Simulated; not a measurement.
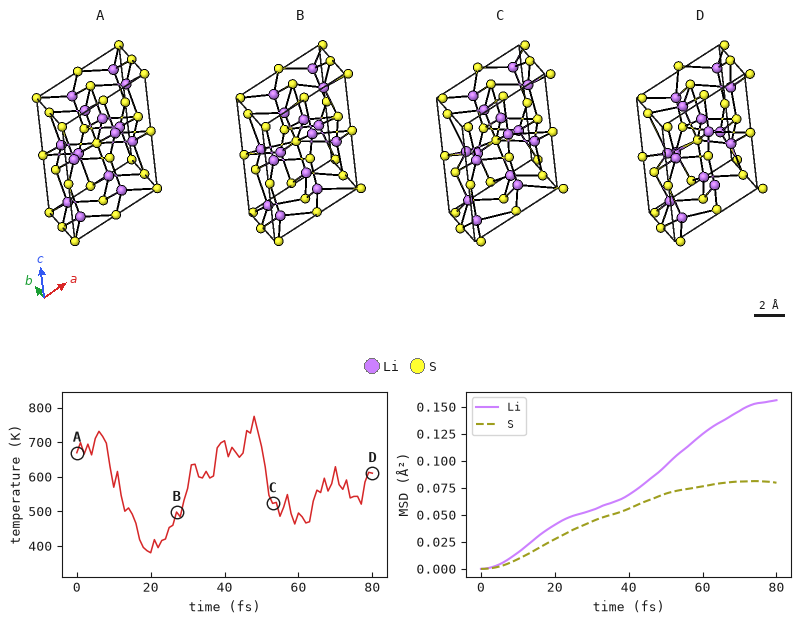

Molecular dynamics of Li$_{2}$S with a Li vacancy (23 atoms in the cell, charge -1), 80 fs long. Frames (A at 0 fs, B at 27 fs, C at 53 fs, D at 80 fs) and the history of the run. A ball-and-stick model of the reduced simulation cell, seen slightly off an axis. Bonds to atoms that aren't drawn are left out. Lengths and directions refer to the drawn axes.

These are results of an electronic-structure code, DFT PBE, scalar-relativistic, plane waves, PAW, not measurements. Run with plane-wave cutoff 420 eV; k-point mesh 2 × 2 × 2; Fermi-Dirac smearing 0.05 eV; Langevin thermostat (NVT); set temperature 700 K; time step 1 fs; friction 0.02 per fs.

Q: Describe the run.

A: Over the second half the temperature averages 586 K (spread ±82 K). The potential energy still changes at the end, so equilibrium isn't shown. The potential energy in the second half lies on average 90.9 meV per atom above the first frame. Root-mean-square distances from the starting positions over the second half, with the common drift of all atoms taken out: Li 0.35 Å, S 0.27 Å. The run lasts only 80 fs, too short to tell vibration from diffusion.

Limits of the set-up: the periodic images lie only 8.1 Å apart, so the values are limited by the cell's size; the cell is charged, on a uniform background, and energies carry no finite-size correction.

Cost: the PBE dynamics run behind this (23 atoms in its input) took 7.5 min on one thread of Arm Neoverse V2. Launch command: `dft run input.yaml --threads 1 --pin off --max-ram 3072MiB --backend cpu --events-out ev --progress --plain --runs-dir out`. The host was shared with other jobs. The program was a development build.
